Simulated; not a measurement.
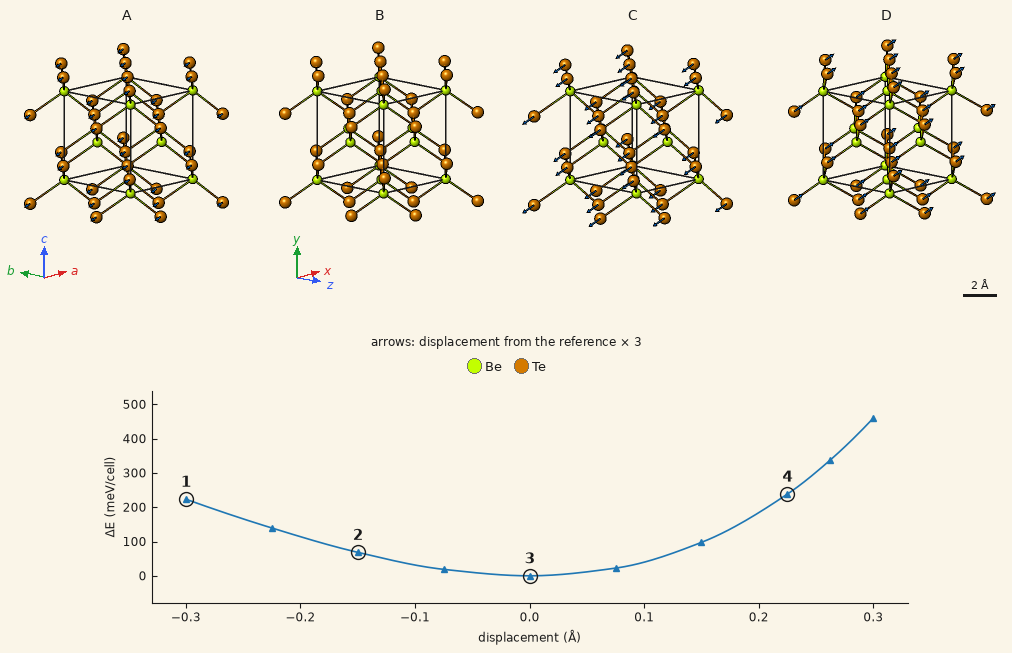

Solid BeTe (F-43m): the whole Te sublattice is shifted rigidly, along Cartesian [1 1 1], all else fixed. The frames are shuffled; the numbered points of the plot belong to them. Style: ball-and-stick. Shown: the conventional cell (4 times the calculation's cell), from a free direction. Blue arrows: displacements from the reference. Lengths and directions refer to the drawn axes.

All numbers below come from DFT LDA, scalar-relativistic, plane waves, PAW. Set-up: plane-wave cutoff 420 eV; k-point mesh 8 × 8 × 8; occupations gaussian; smearing width 0.05 eV; no spin polarisation. Energies (free energies at the smearing named) are counted from the cell as listed in its source, which wasn't relaxed.

Q: Which frame belongs to which numbered point?

A: Point 1 is frame C (the displacement −0.30 Å, 223 meV/cell); 2 is frame A (the displacement −0.15 Å, 68 meV/cell); 3 is frame B (the displacement 0.00 Å, 0 meV/cell); 4 is frame D (the displacement 0.225 Å, 238 meV/cell). Of the computed points the lowest is at the displacement 0.00 Å, 0 meV/cell. A fit over the points gives a curvature at zero of about 7.4 eV/Å² per cell. The well is lopsided: at ±0.3000 Å the energy is 2.1 times higher on the positive side. At the highest point the shortest interatomic distance is 2.10 Å, against 2.40 Å in the reference. The distortion takes the space group from F-43m to R3m.

Run times: 10 of the runs behind this (LDA single point; inputs of 2 atoms) took 0.74 to 1.9 s of wall time each (median 1.4 s), on one thread (processor not recorded). Launch command: `dft run input.yaml --threads 1 --pin off --max-ram 1228MiB --backend cpu --events-out ev --progress --plain --runs-dir out`. The program was a development build.
